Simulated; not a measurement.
System: FeP.

```cif
data_structure
_symmetry_space_group_name_H-M 'P 1'
_symmetry_Int_Tables_number 1
_cell_length_a 5.1870
_cell_length_b 3.0930
_cell_length_c 5.7930
_cell_angle_alpha 90.000
_cell_angle_beta 90.000
_cell_angle_gamma 90.000
_cell_volume 92.94
loop_
_atom_site_label
_atom_site_type_symbol
_atom_site_fract_x
_atom_site_fract_y
_atom_site_fract_z
_atom_site_occupancy
Fe1 Fe 0.00113 0.75000 0.20190 1
Fe2 Fe 0.99887 0.25000 0.79810 1
Fe3 Fe 0.49887 0.25000 0.70190 1
Fe4 Fe 0.50113 0.75000 0.29810 1
P1 P 0.80810 0.75000 0.56828 1
P2 P 0.19190 0.25000 0.43172 1
P3 P 0.69190 0.25000 0.06828 1
P4 P 0.30810 0.75000 0.93172 1
```

Space group Pnma; computed pressure about −5 GPa in this cell; the SCF solution may not be the lowest one; the program warned that another magnetic order may lie lower; spin-polarised.

Method: DFT PBE, scalar-relativistic, plane waves, PAW.

What will maps of the valence pseudo-density, electron localisation function and spin density show?

Fe–P (2.23 Å): the density is about 0.61 e/Å³ at the midpoint; the ELF peaks at about 0.80 in the valence shell of P, 0.8 Å from its nucleus, and is about 0.45 at the midpoint.
Fe–P (2.36 Å): ρ is about 0.48 e/Å³ halfway; the ELF peaks at about 0.80 in the valence shell of P, 0.8 Å from its nucleus, and is about 0.45 at the midpoint.
The spin density sits on Fe: +0.4 μB (×4) in one cell of 8 atoms: parallel moments (a ferromagnetic arrangement) in this solution. The cell of the calculation (8 atoms) carries 1.7 μB of net spin moment.

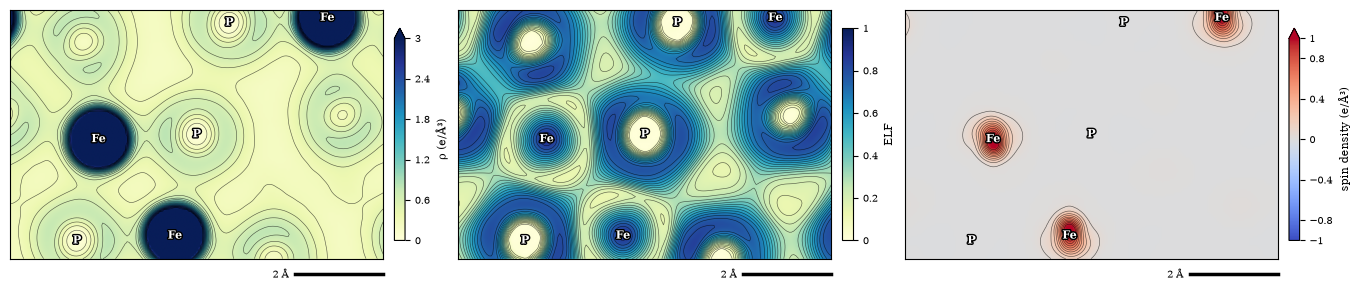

Computed valence pseudo-density, electron localisation function and spin density on the (111) plane of the conventional cell, in this order. Atoms just off the plane (P, 0.3 Å away) can leave unmarked features too.

The density is the valence pseudo-density of a PAW calculation; it isn't the true density close to the nuclei.

Run time: the PBE relaxation behind this (8 atoms in its input) took 7.7 min of wall time on 2 threads of Arm Neoverse N1, with a peak memory of 1.1 GiB. Launch command: `dft run input.yaml --threads 2 --pin off --max-ram 5120MiB --backend cpu --events-out ev --progress --plain --runs-dir out`. The host was shared, and the program was a development build.
